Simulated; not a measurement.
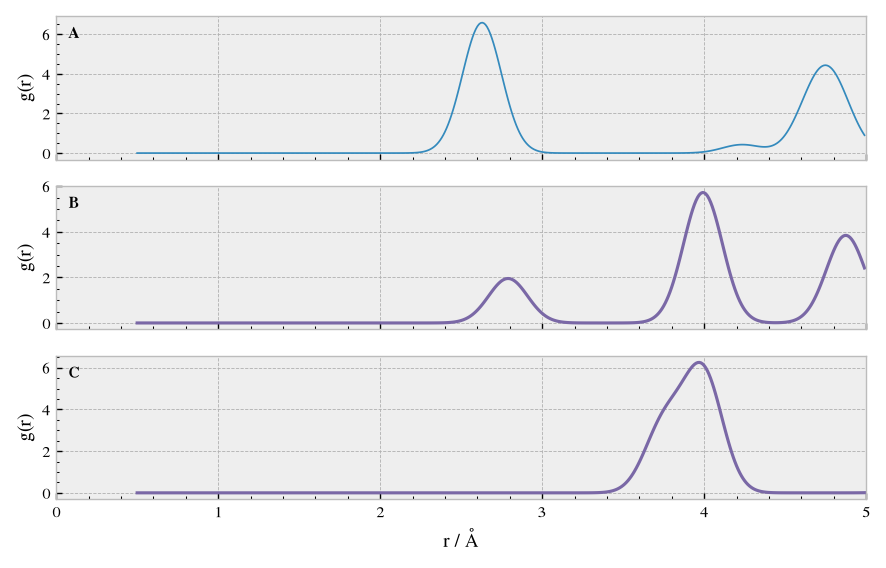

Partial pair correlation functions g(r) computed from the static structure of InSe, each distance broadened by a Gaussian of σ = 0.12 Å. It is based on a calculation's input that goes back to an entry of the Crystallography Open Database (an earlier step may have relaxed or displaced it).

```xyz
12
Lattice="4.0000 0.0000 0.0000 -2.0000 3.4641 0.0000 0.0000 0.0000 24.9500" Properties=species:S:1:pos:R:3 pbc="T T T"
In    0.0000    0.0000    0.0000
In    2.0000    1.1547    5.5173
Se    0.0000    2.3094    1.2766
Se    0.0000    0.0000    4.2415
In    2.0000    1.1547    8.3167
In    0.0000    2.3094   13.8339
Se    0.0000    0.0000    9.5933
Se    2.0000    1.1547   12.5582
In    0.0000    2.3094   16.6333
In    0.0000    0.0000   22.1506
Se    2.0000    1.1547   17.9099
Se    0.0000    2.3094   20.8748
```

> Which pair of elements belongs to which panel?

panel A is In–Se (first distance 2.64 Å); panel B is In–In (first distance 2.80 Å); panel C is Se–Se (first distance 3.76 Å).

> Tabulate the first and second shells, merging distances less than 0.12 Å apart and averaging over sites.

| pair | first shell (Å) | neighbours in it | second shell (Å) | neighbours in the second |
| --- | --- | --- | --- | --- |
| In–Se | 2.64 | 3 Se per In | 4.24 | 0.5 |
| In–In | 2.80 | 1 In per In | 4.00 | 6 |
| Se–Se | 3.76 | 3 Se per Se | 4.00 | 6 |

The LDA single point behind this (4 atoms in its input) was stopped at its time limit after 52 s of wall time on one thread (processor not recorded). The program was a development build.
